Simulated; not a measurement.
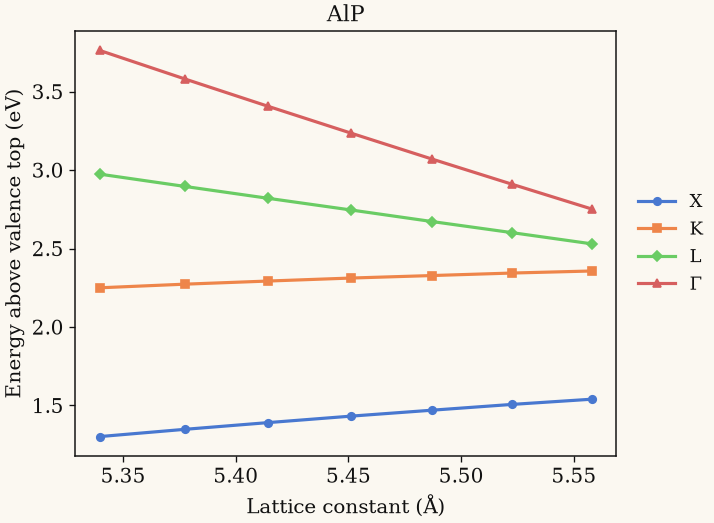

Lowest conduction level at each named k point, counted from the valence-band top at Γ.

System: zincblende AlP, space group F-43m, 2 atoms in the primitive cell. The cell is scaled uniformly. PBEsol, all-electron LAPW, no spin polarisation, no spin-orbit coupling, 8×8×8 k mesh.

**How does each level move from a = 5.340 Å to a = 5.558 Å?**

X rises by 0.24 eV, K rises by 0.11 eV, L falls by 0.44 eV and Γ falls by 1.01 eV.

**Which of these conduction levels is lowest, and does that change?**

The lowest is the one at X, over the whole range, so among these points the gap stays indirect.

**What are the deformation potentials dE/d ln V?**

Straight lines against ln V have slopes of +2.0 eV at X, +0.9 eV at K, −3.7 eV at L and −8.4 eV at Γ.

The values:
```
       cell  X (eV)  K (eV)  L (eV)  Γ (eV)  pressure (GPa)
a = 5.340 Å    1.30    2.25    2.97    3.76             7.2
a = 5.377 Å    1.35    2.27    2.90    3.58             4.9
a = 5.414 Å    1.39    2.29    2.82    3.41             2.8
a = 5.451 Å    1.43    2.31    2.75    3.24             0.9
a = 5.487 Å    1.47    2.33    2.67    3.07            −0.8
a = 5.523 Å    1.51    2.34    2.60    2.91            −2.4
a = 5.558 Å    1.54    2.36    2.53    2.75            −3.8
```

LDA, GGA and most meta-GGA functionals understate gaps.

Wall-clock times with 2 atoms in the input: PBEsol band structure, 3.5 s on one thread of Intel Xeon 6975P-C (Granite Rapids); PBEsol single point (6 runs), 5.5 to 6.1 s each on one thread of Arm Neoverse V1. This isn't a like-for-like benchmark. The hosts were shared, so the times are rough. The program was a development build.
